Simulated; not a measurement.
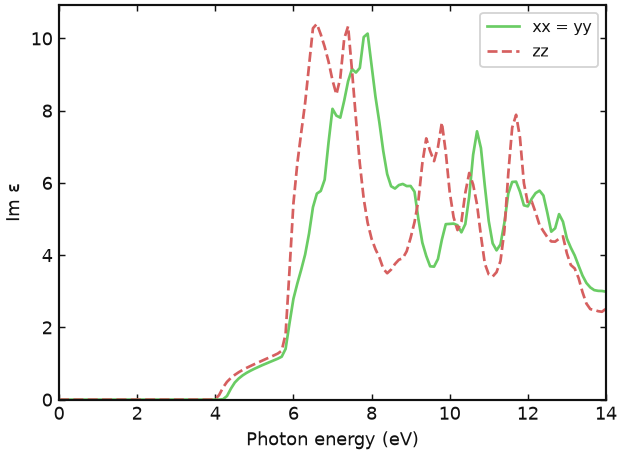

Imaginary part of the dielectric function from interband transitions, 12×12×8 mesh, 0.1 eV broadening.

System: AlN, space group P6_3mc, 4 atoms in the cell.

```cif
data_structure
_symmetry_space_group_name_H-M 'P6_3mc'
_symmetry_Int_Tables_number 186
_cell_length_a 3.1137
_cell_length_b 3.1137
_cell_length_c 4.9835
_cell_angle_alpha 90.000
_cell_angle_beta 90.000
_cell_angle_gamma 120.000
_cell_volume 41.84
loop_
_atom_site_label
_atom_site_type_symbol
_atom_site_symmetry_multiplicity
_atom_site_Wyckoff_symbol
_atom_site_fract_x
_atom_site_fract_y
_atom_site_fract_z
_atom_site_occupancy
Al1 Al 2 b 0.33333 0.66667 0.00151 1
N1 N 2 b 0.33333 0.66667 0.38349 1
```

Computed with an electronic-structure code: DFT PBEsol, scalar-relativistic, plane waves, PAW, no spin polarisation, 12×12×6 k mesh, 420 eV cutoff, Gaussian smearing of 0.01 eV.

> Where does absorption set in?

The smallest direct gap is 4.10 eV; Im ε reaches a twentieth of its peak at about 4.5 eV.

> Does it absorb visible light at this level?

It doesn't absorb visible light: direct transitions start above 3.2 eV, in the ultraviolet.

> What does the number of distinct curves say about the crystal?

Two diagonal components agree and the third differs: the response is uniaxial.

Independent particles: no excitons or local fields.

Run time: the PBEsol single point behind this (4 atoms in its input) took 22 s (wall time) on one thread of Intel Xeon 6975P-C (Granite Rapids), with a peak memory of 0.67 GiB. Command: `dft run input.yaml --threads 1 --pin off --max-ram 3072MiB --backend cpu --events-out ev --progress --plain --runs-dir out`. The host was shared, and the program was a development build.
